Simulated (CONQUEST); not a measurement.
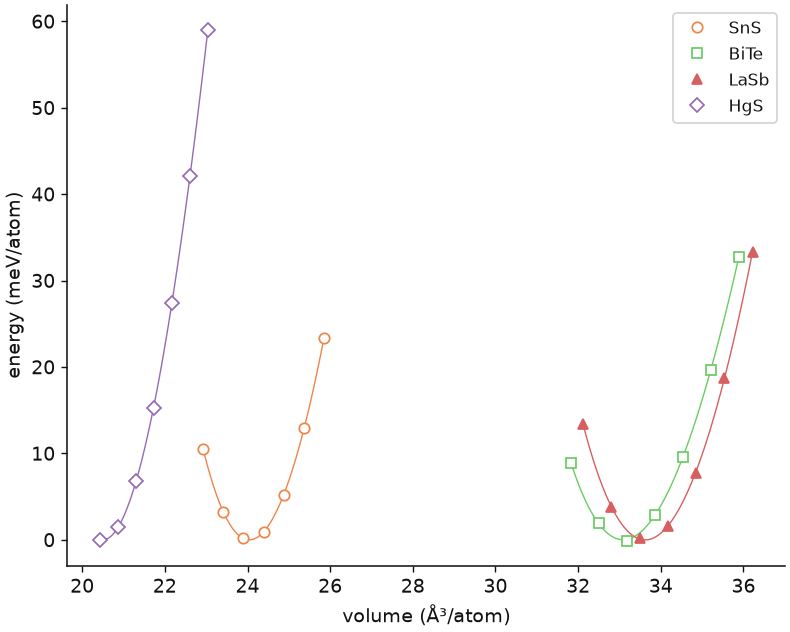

Figure. Energy against volume, with one curve for each compound, for BiTe, HgS, LaSb and SnS (all in space group Fm-3m (No. 225)).

Settings that differ: SnS: k mesh 7×7×5; BiTe: k mesh 6×6×4; LaSb: k mesh 6×6×4; HgS: k mesh 7×7×5.

The fitted equilibrium volumes, smallest first, are HgS 20.511, SnS 24.043, BiTe 33.089, LaSb 33.622 Å³/atom. The fitted bulk moduli, smallest first, are BiTe 53.9, LaSb 59.6, SnS 60.9, HgS 76.1 GPa.

Computed with CONQUEST 1.3: DFT in numerical atomic orbitals with pseudopotentials, no spin polarisation; energies at scaled volumes of the given cell, shape and fractions fixed, counted from the fit's minimum, third-order Birch-Murnaghan fit. Level: PBEsol.

```json
{"setting": "occupations", "value": "Fermi–Dirac"}
{"setting": "smearing width", "value": "0.05 eV"}
{"setting": "potentials", "value": "PseudoDojo NC PBEsol"}
```

Note: the fit and the printed pressures may not fully agree, or the minimum may lie near the end of the range (HgS); spin-orbit coupling left out, heavy elements (BiTe, HgS).

Cost: 4 timed runs behind this (PBEsol equation of state) took 3.5 to 8.6 min of wall time each, on one thread of Intel Xeon 6975P-C (Granite Rapids) or Intel Xeon Platinum 8259CL (Skylake/Cascade Lake). The hosts were shared with other jobs.
